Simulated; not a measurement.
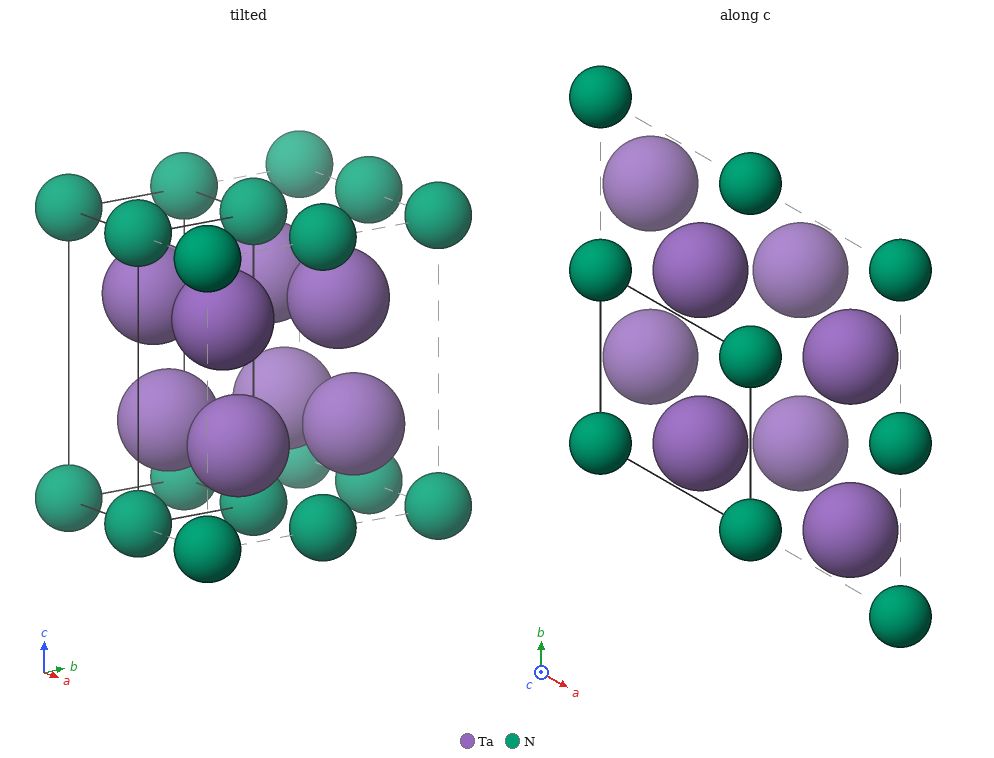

A spheres-only rendering, viewed slightly off an axis and along the c axis. A block of 2×2×1 cells is shown, with one simulation cell in solid outline.

Input used:
```yaml
crystal:
  lattice:
    - [3.1011400556, 0.0, 0.0]
    - [-1.5505700278, 2.6856660688, 0.0]
    - [0.0, 0.0, 4.8818900623]
  atoms:
    - { symbol: Ta, position: [0.6666666667, 0.3333333333, 0.7446671867] }
    - { symbol: Ta, position: [0.3333333333, 0.6666666667, 0.2548571223] }
    - { symbol: "N", position: [0.0, 0.0, 0.0061451609] }
basis:
  ecutwfc: 420
kpoints:
  mp_grid: { grid: [18, 18, 10] }
hamiltonian:
  xc: pbe
scf:
  occupations: { method: gaussian, width: 0.15 }
output:
  forces: true
  stress: true
  eigenvalues: true
```
Run as:
```sh
dft run input.yaml --threads 2 --pin off --max-ram 5120MiB --backend cpu --events-out ev --progress --plain --runs-dir out
```

Electronic-structure method: DFT PBE, scalar-relativistic, plane waves, PAW. Parameters: an energy cutoff of 420 eV, 18×18×10 k-mesh, Gaussian smearing of 0.15 eV, no spin polarisation.

How large a gap does the method give, if there is one?

Answer. No gap: in this calculation bands cross the Fermi level.

What is the computed pressure?

Answer. The computed pressure is 0.1 GPa, close to zero.

The structure was taken from a structure listed in the Materials Project. The cell was then strained or its atoms displaced on purpose. It was run through an electronic-structure code as a DFT input.

Timing: a run of the PBE single point behind this (3 atoms in its input) took 3.5 s of wall time on 2 threads of AMD EPYC 9R45 (Zen 5), with a peak memory of 0.58 GiB. The host was shared with other jobs. The program was a development build.
